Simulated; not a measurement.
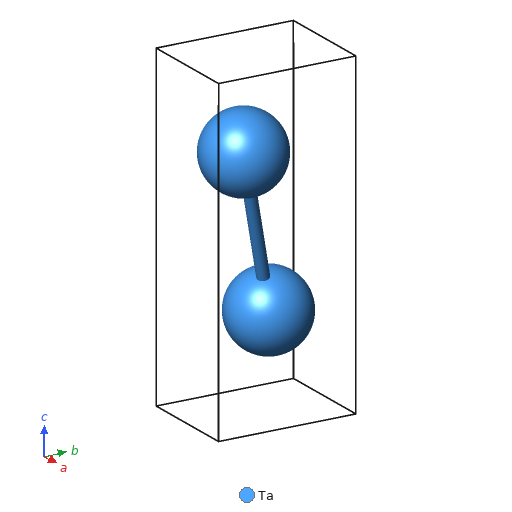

System: Ta, space group P6_3/mmc (No. 194). The picture shows the conventional cell.

The given structure:
```
CELL_PARAMETERS angstrom
2.90037 0.00000 0.00000
-1.45019 2.51180 0.00000
0.00000 0.00000 5.16627
ATOMIC_POSITIONS crystal
Ta 0.33333 0.66667 0.25000
Ta 0.66667 0.33333 0.75000
```

Method: all-electron LAPW DFT, no spin polarisation; energies at scaled volumes of the given cell, shape and fractions fixed, counted from the fit's minimum, third-order Birch-Murnaghan fit. Level: PBEsol.

```
         setting                                   value
          k mesh                                 11×11×5
     occupations                             Fermi–Dirac
  smearing width                                 0.05 eV
      potentials  all electron LAPW, scalar relativistic
program settings              basis error eV/atom 0.0005
```

What does the calculation give for the energy and pressure against volume? The volume takes the values 17.69, 18.07, 18.44, 18.82, 19.19, 19.57, 19.95 Å³/atom.

A third-order Birch–Murnaghan fit gives V0 = 18.09 Å³/atom, B0 = 202 GPa and B′ = 3.9. The energy is 6 meV/atom at volume 17.69 Å³/atom and 102 meV/atom at 19.95 Å³/atom; the lowest computed point is at volume 18.07 Å³/atom (0 meV/atom), and no other minimum shows. The pressure falls from 4.78 GPa at volume 17.69 Å³/atom to −16.27 GPa at 19.95 Å³/atom, and changes sign near 18.10 Å³/atom.

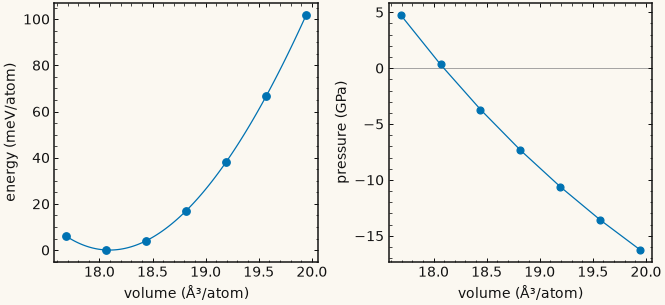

Note: the atomic fractions, and in a volume scan the shape, are frozen while scaling, which makes layered, chain and framework solids too stiff.

The PBEsol equation of state behind this (2 atoms in its input) took 3.3 min of wall time on one thread of Arm Neoverse V1. The host was shared, and the program was a development build.
